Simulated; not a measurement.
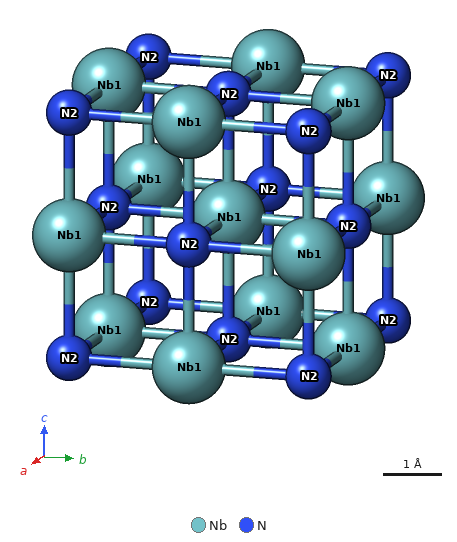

**Figure 1.** The input geometry (ball-and-stick view of the cell 4 times as large as that of the calculation, set on its symmetry axes, seen slightly off an axis; atoms are numbered from 1 in the order of the input). Near neighbours in the crystal (not all of them lie inside the picture): Nb has 6 N at 2.19 Å; N has 6 Nb at 2.19 Å.

**Run report: NbN, geometry relaxation**

System: NbN (Fm-3m, 2 atoms in the cell).
Method: DFT PBEsol, scalar-relativistic, plane waves, PAW, no spin polarisation.

The structure derives from an entry of the Crystallography Open Database. Figures and captions count atoms from 1; the log counts them from 0 in places.

### Input
```yaml
crystal:
  lattice:
    - [0.0, 2.1902482607, 2.1902482607]
    - [2.1902482607, 0.0, 2.1902482607]
    - [2.1902482607, 2.1902482607, 0.0]
  atoms:
    - { symbol: Nb, position: [0.5, 0.5, 0.5] }
    - { symbol: "N", position: [0.0, 0.0, 0.0] }
basis:
  ecutwfc: 420
kpoints:
  mp_grid: { grid: [16, 16, 16] }
hamiltonian:
  xc: pbesol
scf:
  occupations: { method: fermi_dirac, width: 0.15 }
output:
  forces: true
  stress: true
  eigenvalues: true
relax:
  adjacent_minimum: "off"
  f_tol: 0.001
  max_steps: 60
  cell: { stress_tol: 0.01 }
```

Hardware: 1 thread of Arm Neoverse V2, 112 GiB of memory available, shared host.

Command:
```bash
dft run input.yaml --threads 1 --pin off --max-ram 2560MiB --backend cpu --events-out ev --progress --plain --runs-dir out
```

### Log
```
Engine: dft, aarch64-unknown-linux-gnu
Pseudopotentials: kind: paw
Pseudopotential: Nb, paw, valence charge 13, recommended cutoff 420 eV (normal), Nb.paw
Pseudopotential: N, paw, valence charge 5, recommended cutoff 420 eV (normal), N.paw
Functional definition: PBEsol
  exchange = pbesol_x
  correlation = pbesol_c
Crystal: 2 atoms, lattice volume = 21.014 Å³
Basis set: ecut = 420 eV, 411 PW (Γ), exchange–correlation on 48×48×48 points (8 copies of the dense FFT grid, shifted against one another)
Bands: 13, of which v1, the nominal top of the filled ones, is band 9 counted from 1 (8 counted from 0)
Symmetry: 48 space group operations
Space group: Fm-3m (ITA 225), of the structure as read, at distance tolerance 2.8e-5 Å
k-points: 145 of 4096
Non-local potential: Nb, projectors of the file, l = 0: 3, l = 1: 2, l = 2: 2, l = 3: 1
Non-local potential: N, projectors of the file, l = 0: 2, l = 1: 2, l = 2: 1
PAW form: soft (Blöchl's): semilocal exchange-correlation on the pseudo side does not see the compensation charge
PAW frozen core: Nb, regenerated for the run's functional, and the local potential with it (the file was generated under x = pbe(κ = 0.804, μ = 0.2195149727645171), c = pbe(β = 0.06672455060314922))
PAW frozen core: N, regenerated for the run's functional, and the local potential with it (the file was generated under x = pbe(κ = 0.804, μ = 0.2195149727645171), c = pbe(β = 0.06672455060314922))
PAW one-centre angular grid: Nb, 590 points (default); XC on 64 Gauss nodes
PAW one-centre angular grid: N, 110 points (default); XC on 64 Gauss nodes
Initial density: superposition of atomic densities (neutral atoms: chi_scale 0, normalization atom), corrected by the library's trained network
Initial wavefunctions: pseudopotential atomic-orbital guess
Functional: x = pbesol(κ = 0.804, μ = 0.12345679012345678), c = pbesol(β = 0.046)
SCF iter   1: F=—  HF=-4876.292018 eV  |F-HF|=—  |Δ(HF+E_count)|=         —  Δρ=1.18e-2  dr2=2.82e-2  ethr=1.77e-3  ⟨swp⟩=5.1  Hψ=21601  notcnv=0  defer=13
automatic band count: the SCF goes on with 17 bands, as 13 were too few: the levels above may hold too much charge
preconditioner: auto → none  [metal: Δε(μ)=0.010 eV  Ē_g=15.064 eV  σ=0.150 eV  W_gap=0.02  n_scr=8 (ndim 8)  ℏωp=25.6 eV  f_vac=0.000  D(μ)=0.96/eV (n_scr^D=14)  sad-step TF]
SCF iter   2: F=—  HF=-4876.287881 eV  |F-HF|=—  |Δ(HF+E_count)|=   4.14e-3  Δρ=7.61e-3  dr2=1.29e-2  ethr=1.57e-4  ⟨swp⟩=1.0  Hψ=3625  notcnv=0  defer=13
SCF iter   3: F=—  HF=-4876.284844 eV  |F-HF|=—  |Δ(HF+E_count)|=   3.04e-3  Δρ=8.03e-4  dr2=7.59e-5  ethr=7.14e-5  ⟨swp⟩=1.9  Hψ=2777  notcnv=0  defer=13
SCF iter   4: F=—  HF=-4876.284819 eV  |F-HF|=—  |Δ(HF+E_count)|=   2.54e-5  Δρ=1.34e-4  dr2=3.27e-6  ethr=4.22e-7  ⟨swp⟩=2.3  Hψ=3511  notcnv=0  defer=13
iter 5 did not close the SCF: its close was put off for the readings that it lacked (scf_convergence_deferred on its scf_iter line)
SCF iter   5: F=-4876.284818 eV  HF=-4876.284818 eV  |F-HF|=1.98e-8  |Δ(HF+E_count)|=   4.92e-7  Δρ=1.50e-5  dr2=2.81e-8  ethr=1.82e-8  ⟨swp⟩=2.0  Hψ=2999  notcnv=0  defer=13
SCF iter   6: F=-4876.284818 eV  HF=-4876.284818 eV  |F-HF|=9.82e-11  |Δ(HF+E_count)|=   5.98e-9  Δρ=1.50e-6  dr2=8.88e-11  ethr=1.56e-10  ⟨swp⟩=4.4  Hψ=9202  notcnv=0
SCF 1 converged in 6 iterations: F = -4876.284818 eV  dr2 = 8.88e-11
  greatest PAW one-centre occupation: 0.998 electrons in one spin orbital (limit 2), on the Nb atom at site 0 (counted from 0), in its partial waves of l = 0
relax step   1: F+E_penalty+E_count = -4876.28481839 eV  Δ(F+E_penalty+E_count) = +0.000e0 eV  max|allowed force component| = 5.943e-29 eV/Å  Δτ_max = 0.0000 Å  P = +0.294 GPa  Ω = 21.014 Å³  (6 SCF iters, dr2 threshold 1.00e-7 eV, accepted)
Crystal: 2 atoms, lattice volume = 21.038 Å³
Bands: 17, of which v1, the nominal top of the filled ones, is band 9 counted from 1 (8 counted from 0)
Initial density: handed on by an earlier stage of this run
Initial wavefunctions: those handed on with the density
iter 1 solved again at ethr=8.54e-8 eV; its pass at ethr=3.10e-3 eV (dr2=1.54e-5 eV) is discarded
SCF iter   1: F=—  HF=-4876.284772 eV  |F-HF|=—  |Δ(HF+E_count)|=         —  Δρ=2.58e-4  dr2=1.48e-5  ethr=8.54e-8  ⟨swp⟩=1.0  Hψ=11793  notcnv=0
preconditioner: auto → none  [metal: Δε(μ)=0.019 eV  Ē_g=15.094 eV  σ=0.150 eV  W_gap=0.03  n_scr=8 (ndim 8)  ℏωp=25.6 eV  f_vac=0.000  D(μ)=0.96/eV (n_scr^D=14)]
SCF iter   2: F=—  HF=-4876.284768 eV  |F-HF|=—  |Δ(HF+E_count)|=   3.61e-6  Δρ=1.10e-4  dr2=3.06e-6  ethr=8.25e-8  ⟨swp⟩=1.0  Hψ=2465  notcnv=0
iter 3 did not close the SCF: its close was put off for the readings that it lacked (scf_convergence_deferred on its scf_iter line)
SCF iter   3: F=-4876.284767 eV  HF=-4876.284767 eV  |F-HF|=9.55e-9  |Δ(HF+E_count)|=   6.56e-7  Δρ=1.22e-5  dr2=2.03e-8  ethr=1.70e-8  ⟨swp⟩=1.1  Hψ=2524  notcnv=0
iter 4 did not close the SCF: its close was put off for the readings that it lacked (scf_convergence_deferred on its scf_iter line)
SCF iter   4: F=-4876.284767 eV  HF=-4876.284767 eV  |F-HF|=1.97e-10  |Δ(HF+E_count)|=   1.02e-9  Δρ=2.00e-6  dr2=5.15e-10  ethr=1.13e-10  ⟨swp⟩=2.4  Hψ=3276  notcnv=0
iter 5 did not close the SCF: its close was put off for the readings that it lacked (scf_convergence_deferred on its scf_iter line)
SCF iter   5: F=-4876.284767 eV  HF=-4876.284767 eV  |F-HF|=2.73e-12  |Δ(HF+E_count)|=  4.18e-11  Δρ=1.97e-7  dr2=1.49e-12  ethr=2.86e-12  ⟨swp⟩=2.6  Hψ=3926  notcnv=0
SCF iter   6: F=-4876.284767 eV  HF=-4876.284767 eV  |F-HF|=9.09e-13  |Δ(HF+E_count)|=  1.82e-12  Δρ=1.24e-8  dr2=1.39e-14  ethr=1.00e-12  ⟨swp⟩=1.0  Hψ=5510  notcnv=0
SCF 2 converged in 6 iterations: F = -4876.284767 eV  dr2 = 1.39e-14
relax step   2: F+E_penalty+E_count = -4876.28476728 eV  Δ(F+E_penalty+E_count) = +5.111e-5 eV  max|allowed force component| = 1.525e-29 eV/Å  Δτ_max = 0.0000 Å  P = -0.095 GPa  Ω = 21.038 Å³  energy of the carried Pulay correction = -6.618e-5 eV  (6 SCF iters, dr2 threshold 2.00e-7 eV, accepted)
Crystal: 2 atoms, lattice volume = 21.032 Å³
iter 1 solved again at ethr=5.10e-9 eV; its pass at ethr=3.10e-3 eV (dr2=9.17e-7 eV) is discarded
SCF iter   1: F=—  HF=-4876.284786 eV  |F-HF|=—  |Δ(HF+E_count)|=         —  Δρ=6.31e-5  dr2=8.86e-7  ethr=5.10e-9  ⟨swp⟩=1.0  Hψ=11793  notcnv=0
preconditioner: auto → none  [metal: Δε(μ)=0.019 eV  Ē_g=15.099 eV  σ=0.150 eV  W_gap=0.03  n_scr=8 (ndim 8)  ℏωp=25.6 eV  f_vac=0.000  D(μ)=0.96/eV (n_scr^D=14)]
SCF iter   2: F=—  HF=-4876.284785 eV  |F-HF|=—  |Δ(HF+E_count)|=   1.05e-6  Δρ=2.68e-5  dr2=1.82e-7  ethr=4.92e-9  ⟨swp⟩=1.0  Hψ=2465  notcnv=0
iter 3 did not close the SCF: its close was put off for the readings that it lacked (scf_convergence_deferred on its scf_iter line)
SCF iter   3: F=-4876.284785 eV  HF=-4876.284785 eV  |F-HF|=5.79e-10  |Δ(HF+E_count)|=   3.91e-8  Δρ=2.98e-6  dr2=1.22e-9  ethr=1.01e-9  ⟨swp⟩=1.1  Hψ=2532  notcnv=0
iter 4 did not close the SCF: its close was put off for the readings that it lacked (scf_convergence_deferred on its scf_iter line)
SCF iter   4: F=-4876.284785 eV  HF=-4876.284785 eV  |F-HF|=1.09e-11  |Δ(HF+E_count)|=  7.09e-11  Δρ=4.85e-7  dr2=3.00e-11  ethr=6.76e-12  ⟨swp⟩=2.4  Hψ=3296  notcnv=0
iter 5 did not close the SCF: its close was put off for the readings that it lacked (scf_convergence_deferred on its scf_iter line)
SCF iter   5: F=-4876.284785 eV  HF=-4876.284785 eV  |F-HF|=0.00e0  |Δ(HF+E_count)|=  9.09e-13  Δρ=4.72e-8  dr2=8.50e-14  ethr=1.00e-12  ⟨swp⟩=1.0  Hψ=2465  notcnv=0
SCF iter   6: F=-4876.284785 eV  HF=-4876.284785 eV  |F-HF|=0.00e0  |Δ(HF+E_count)|=    0.00e0  Δρ=7.52e-9  dr2=8.51e-15  ethr=1.00e-12  ⟨swp⟩=1.0  Hψ=5510  notcnv=0
SCF 3 converged in 6 iterations: F = -4876.284785 eV  dr2 = 8.51e-15
relax step   3: F+E_penalty+E_count = -4876.28478523 eV  Δ(F+E_penalty+E_count) = -1.795e-5 eV  max|allowed force component| = 1.131e-29 eV/Å  Δτ_max = 0.0000 Å  P = -0.000 GPa  Ω = 21.032 Å³  energy of the carried Pulay correction = -5.000e-5 eV  (6 SCF iters, dr2 threshold 2.26e-8 eV, accepted)
Initial wavefunctions: pseudopotential atomic-orbital guess (no wavefunctions were taken with the density)
iter 1 solved again at ethr=4.93e-8 eV; its pass at ethr=3.10e-3 eV (dr2=8.88e-6 eV) is discarded
SCF iter   1: F=—  HF=-4876.284817 eV  |F-HF|=—  |Δ(HF+E_count)|=         —  Δρ=2.83e-6  dr2=2.12e-10  ethr=4.93e-8  ⟨swp⟩=3.0  Hψ=17963  notcnv=0
eigensolver tolerance schedule: the retry pair's looser diagonalisation over-reported the residual by 41950.71 of it (diagonalisation noise at 2.01 of the residual, at the tolerance the schedule requests for it); recorded, not acted on — ethr = c·dr2/N_el stays at c = 1.0e-1
preconditioner: auto → none  [metal: Δε(μ)=0.019 eV  Ē_g=15.098 eV  σ=0.150 eV  W_gap=0.03  n_scr=8 (ndim 8)  ℏωp=25.6 eV  f_vac=0.000  D(μ)=0.96/eV (n_scr^D=14)]
SCF iter   2: F=—  HF=-4876.284816 eV  |F-HF|=—  |Δ(HF+E_count)|=   9.56e-7  Δρ=1.52e-6  dr2=9.42e-11  ethr=1.18e-12  ⟨swp⟩=3.1  Hψ=4930  notcnv=0
SCF iter   3: F=—  HF=-4876.284816 eV  |F-HF|=—  |Δ(HF+E_count)|=  6.64e-11  Δρ=3.71e-7  dr2=1.95e-11  ethr=5.23e-13 (applied; sched 1.00e-12)  ⟨swp⟩=2.0  Hψ=3195  notcnv=0
SCF iter   4: F=—  HF=-4876.284816 eV  |F-HF|=—  |Δ(HF+E_count)|=  2.73e-12  Δρ=1.39e-7  dr2=2.76e-12  ethr=1.08e-13 (applied; sched 1.00e-12)  ⟨swp⟩=1.0  Hψ=2465  notcnv=0
iter 5 did not close the SCF: its close was put off for the readings that it lacked (scf_convergence_deferred on its scf_iter line)
SCF iter   5: F=-4876.284816 eV  HF=-4876.284816 eV  |F-HF|=2.73e-12  |Δ(HF+E_count)|=  2.73e-12  Δρ=2.57e-8  dr2=9.39e-14  ethr=1.53e-14 (applied; sched 1.00e-12)  ⟨swp⟩=1.1  Hψ=2499  notcnv=0
iter 6 did not close the SCF: its close was put off for the readings that it lacked (scf_convergence_deferred on its scf_iter line)
SCF iter   6: F=-4876.284816 eV  HF=-4876.284816 eV  |F-HF|=1.82e-12  |Δ(HF+E_count)|=  9.09e-13  Δρ=6.86e-9  dr2=7.50e-15  ethr=4.44e-15 (applied; sched 1.00e-12)  ⟨swp⟩=1.0  Hψ=2465  notcnv=0
iter 7 did not close the SCF: its close was put off for the readings that it lacked (scf_convergence_deferred on its scf_iter line)
SCF iter   7: F=-4876.284816 eV  HF=-4876.284816 eV  |F-HF|=1.82e-12  |Δ(HF+E_count)|=    0.00e0  Δρ=1.55e-9  dr2=3.78e-16  ethr=4.44e-15 (applied; sched 1.00e-12)  ⟨swp⟩=1.0  Hψ=2465  notcnv=0
iter 8 did not close the SCF: its close was put off for the readings that it lacked (scf_convergence_deferred on its scf_iter line)
SCF iter   8: F=-4876.284816 eV  HF=-4876.284816 eV  |F-HF|=0.00e0  |Δ(HF+E_count)|=  9.09e-13  Δρ=4.82e-10  dr2=3.95e-17  ethr=4.44e-15 (applied; sched 1.00e-12)  ⟨swp⟩=1.0  Hψ=2465  notcnv=0
SCF iter   9: F=-4876.284816 eV  HF=-4876.284816 eV  |F-HF|=9.09e-13  |Δ(HF+E_count)|=  9.09e-13  Δρ=4.30e-11  dr2=3.03e-19  ethr=1.00e-12  ⟨swp⟩=1.0  Hψ=5510  notcnv=0
SCF 4 converged in 9 iterations: F = -4876.284816 eV  dr2 = 3.03e-19
relax step   4: F+E_penalty+E_count = -4876.28481564 eV  Δ(F+E_penalty+E_count) = -3.041e-5 eV  max|allowed force component| = 1.420e-29 eV/Å  Δτ_max = 0.0000 Å  P = +0.003 GPa  Ω = 21.032 Å³  stress off target by 3.47e-3 GPa  SCF on the basis re-selected at this cell (its energy is not comparable with the rows above)  (9 SCF iters)
```

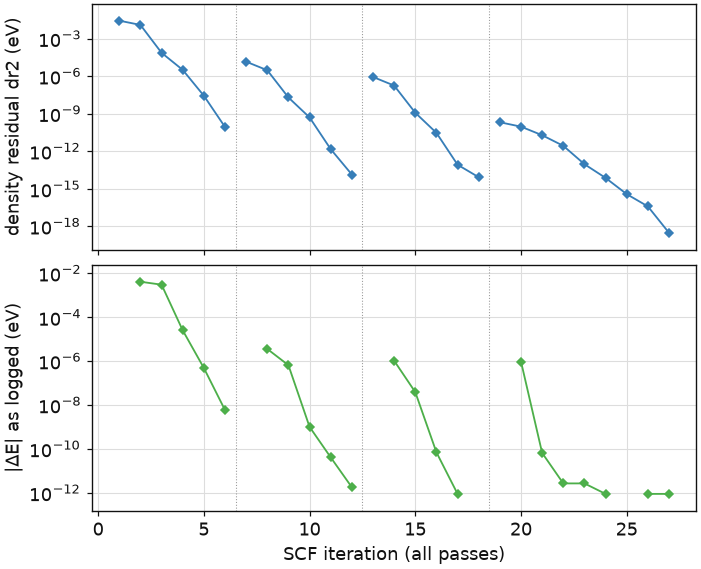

**Figure 2.** Convergence of the self-consistent field: density residual dr2 and size of the energy change against the SCF iteration. The dotted lines part the SCF passes of the relaxation: geometry steps, rejected trials and re-solves on a re-selected basis. The passes take 6, 6, 6 and 9 iterations.

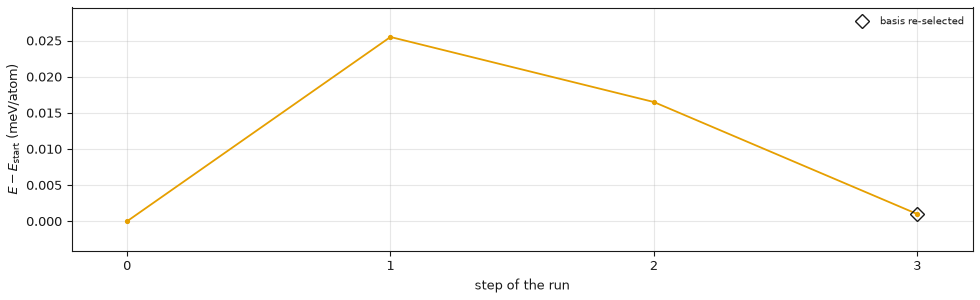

**Figure 3.** Progress of the relaxation, step by step (the first geometry is step 0 here and step 1 in the log). No atom moves by more than 0.005 Å relative to the cell. Cell: a = b = c 4.380 → 4.382 Å (0.0 %). Volume +0.1 %. The space group stays Fm-3m (No. 225). The energy rises by next to nothing (0.0 meV per atom) in 2 geometry steps. All forces vanish by symmetry, so only the cell relaxes. Pressure: 0.29 GPa at the start and 0.00 GPa at the end. A last SCF at the same geometry on a re-selected plane-wave basis shifts the energy by next to nothing (0.0 meV per atom).

```
basis re-selected at this cell: Δ(F+E_penalty+E_count) = -3.041e-5 eV, ΔP = +0.004 GPa vs the last step (what re-selecting the basis moved, of the pressure what is left beyond the Pulay correction that the steps carried, after the strain that the cell walked since its last selection, with what the two solves' SCF thresholds leave and, on support functions, any second-order correction that the steps lacked; it is no measure of the basis error at this ecutwfc). This SCF's stress stands 3.47e-3 GPa from its target on what of the cell is left free (relax.cell.stress_tol is 1.00e-2 GPa) and its largest allowed force component is 1.42e-29 eV/Å (relax.f_tol is 1.00e-3 eV/Å): within both
SCF converged after 9 iterations
Free energy (F): -4876.284816 eV
Harris-Foulkes:  -4876.284816 eV  (|F-HF|=9.09e-13)
Internal energy: -4876.214570 eV  (E = F + TS)
E sigma→0 (E₀):  -4876.249693 eV
Entropy (-TS):   -0.070246 eV (-35.123 meV/atom)
Fermi energy:    20.635897 eV
--- Per-component energies (eV) ---
  E_band       = -8.533777
  E_kinetic    = 528.769759
  E_local      = -717.259049  (includes V_loc(G=0)·N_el)
  E_nonlocal   = 165.598716
  E_hartree    = 216.178183
  E_xc         = -235.764165
  E_vxc        = -290.914853  (∫ρ·V_xc dr)
  E_paw        = -3139.676764  (= ΣΔE_a)
  E_vpaw       = -127.084811  (= ΣTr[D̂ρ^β])
  E_aug_tail   = 0.000096  (compensation charges beyond the density's cutoff)
  E_ewald      = -1694.278153
  E_core_change = 0.216808  (= ΣΔE_core)
  E_smearing   = -0.070246  (= −TS)
  E_closure    = 0.000000  (closes the sum)
  Σ components = -4876.284816   (vs F -4876.284816, Δ=0.00e0)
--- Forces (eV/Å), atoms counted from 1 ---
  atom   1  Nb     0.00000000    -0.00000000    -0.00000000
  atom   2  N     -0.00000000     0.00000000    -0.00000000
  max |Σ_I F_I| component: 2.63e-29 eV/Å
--- Stress (GPa, compression-positive) ---
        0.003467      -0.000000      -0.000000
       -0.000000       0.003467      -0.000000
       -0.000000      -0.000000       0.003467
  P = ⅓ Tr σ = 0.0035 GPa (0.035 kbar)
--- Band table (eV; the first three rows and the last of 145) ---
  k-point 0: bands = ["-35.6063", "-11.2910", "-11.2910", "-11.2910", "3.0269", "17.2945", "17.2945", "17.2945", "18.6007", "18.6007", "18.6007", "20.4850", "20.4850", "23.9238", "29.9258", "43.4697", "43.4697"]
  k-point 1: bands = ["-35.6009", "-11.3370", "-11.2947", "-11.2947", "3.1156", "16.8075", "16.9183", "16.9183", "18.7538", "18.7538", "18.8687", "20.9010", "20.9010", "24.1595", "30.1899", "42.5236", "42.9681"]
  k-point 2: bands = ["-35.5856", "-11.4661", "-11.3051", "-11.3051", "3.3699", "15.8590", "16.1852", "16.1852", "19.0873", "19.0873", "19.2666", "21.8674", "21.8674", "24.7743", "30.9138", "40.8458", "41.6406"]
  k-point 144: bands = ["-35.4156", "-11.9295", "-11.9295", "-11.6895", "4.3992", "13.8932", "14.5862", "14.5862", "20.5424", "20.5424", "23.5362", "24.1896", "25.2812", "32.4519", "32.5463", "32.5463", "36.7234"]
--- Relaxed structure (3 steps of the walk, 3 accepted, 1 SCFs on fresh bases) ---
  F+E_penalty+E_count = -4876.28481564 eV   max|allowed force component| = 1.420e-29 eV/Å   (the final SCF, on the basis selected at the relaxed cell)
  cell:  # Å, volume = 21.0324 Å³
    - [1.2738430082238982e-34, 2.1908865831567295, 2.1908865831567295]
    - [2.1908865831567295, -9.68120686250162e-34, 2.1908865831567295]
    - [2.1908865831567295, 2.1908865831567295, -2.547686016447788e-35]
  atoms:
    - { symbol: Nb, position: [0.5, 0.5, 0.5] }
    - { symbol: N, position: [-2.5646844569714866e-35, 1.4655339754116086e-35, 2.1983009631182504e-35] }
```

### Trajectory as extended XYZ (Å, eV, eV/Å), 4 frames, from step=1 to step=4
```
2
Lattice="0.0000 2.1902 2.1902 2.1902 0.0000 2.1902 2.1902 2.1902 0.0000" Properties=species:S:1:pos:R:3:forces:R:3 step=1 energy=-4876.28482 pressure_GPa=0.29
Nb    2.1902    2.1902    2.1902    0.0000   0.0000   0.0000
N     0.0000    0.0000    0.0000    0.0000   0.0000   0.0000
2
Lattice="0.0000 2.1911 2.1911 2.1911 0.0000 2.1911 2.1911 2.1911 0.0000" Properties=species:S:1:pos:R:3:forces:R:3 step=2 energy=-4876.28477 pressure_GPa=-0.10
Nb    2.1911    2.1911    2.1911    0.0000   0.0000   0.0000
N     0.0000    0.0000    0.0000    0.0000   0.0000   0.0000
2
Lattice="0.0000 2.1909 2.1909 2.1909 0.0000 2.1909 2.1909 2.1909 0.0000" Properties=species:S:1:pos:R:3:forces:R:3 step=3 energy=-4876.28478 pressure_GPa=-0.00
Nb    2.1909    2.1909    2.1909    0.0000   0.0000   0.0000
N     0.0000    0.0000    0.0000    0.0000   0.0000   0.0000
2
Lattice="0.0000 2.1909 2.1909 2.1909 0.0000 2.1909 2.1909 2.1909 0.0000" Properties=species:S:1:pos:R:3:forces:R:3 step=4 energy=-4876.28482 pressure_GPa=0.00
Nb    2.1909    2.1909    2.1909    0.0000   0.0000   0.0000
N     0.0000    0.0000    0.0000    0.0000   0.0000   0.0000
```

### Key numbers

| quantity | value |
| --- | --- |
| outcome | converged |
| space group (tolerance 0.01 Å) | Fm-3m (225) |
| electrons treated | 18 |
| free energy | −4876.2848 eV |
| Fermi energy | 20.636 eV |
| gap on the k-point mesh | none (metallic) |
| pressure | 0.00 GPa |
| final volume | 21.03 Å³ |
| largest force (length of the vector) at the end | under 0.001 eV/Å |
| final cell | a = 3.098 Å, b = 3.098 Å, c = 3.098 Å, α = 60.00°, β = 60.00°, γ = 60.00° |
| wall time | 12 s |
| peak memory | 0.34 GiB |

### Notes

Results for this metal are sensitive to the k-point mesh.
